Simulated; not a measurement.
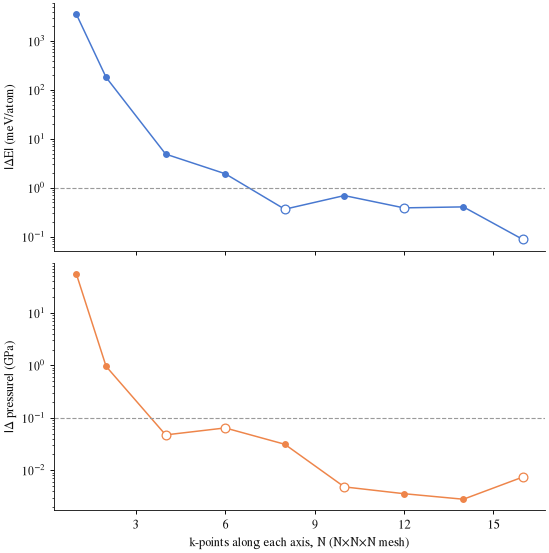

Convergence test: the k-point mesh is varied and all else is held.
The run: NbIr₃ (Pm-3m, 4 atoms in the cell), by DFT r2SCAN, scalar-relativistic, plane waves, PAW; cutoff 500 eV, Gaussian smearing of 0.1 eV.
ΔE is the free energy less its value at the densest setting, 18×18×18.
Dashed lines or grey bands mark the tolerance: 1 meV/atom and 0.1 GPa.
On logarithmic panels, open markers lie below the reference value and filled ones above.

**What is enough for the free energy to 1 meV/atom?**

The free energy is within 1 meV/atom of the densest setting's value from 8×8×8 on. It is off by 3600 meV/atom at 1×1×1, 4.9 meV/atom at 4×4×4 and 1.9 meV/atom at 6×6×6. The system is metallic at this level.

**How does the pressure behave (tolerance 0.1 GPa)?**

The pressure is within 0.1 GPa of the densest setting's value from 4×4×4 on. It is off by 56 GPa at 1×1×1 and 0.96 GPa at 2×2×2.

Cost: 10 timed runs behind this (r2SCAN single point; inputs of 4 atoms) needed 1.4 to 29 s of wall time each (median 6.8 s), on 2 threads (processor not recorded). The program was a development build.
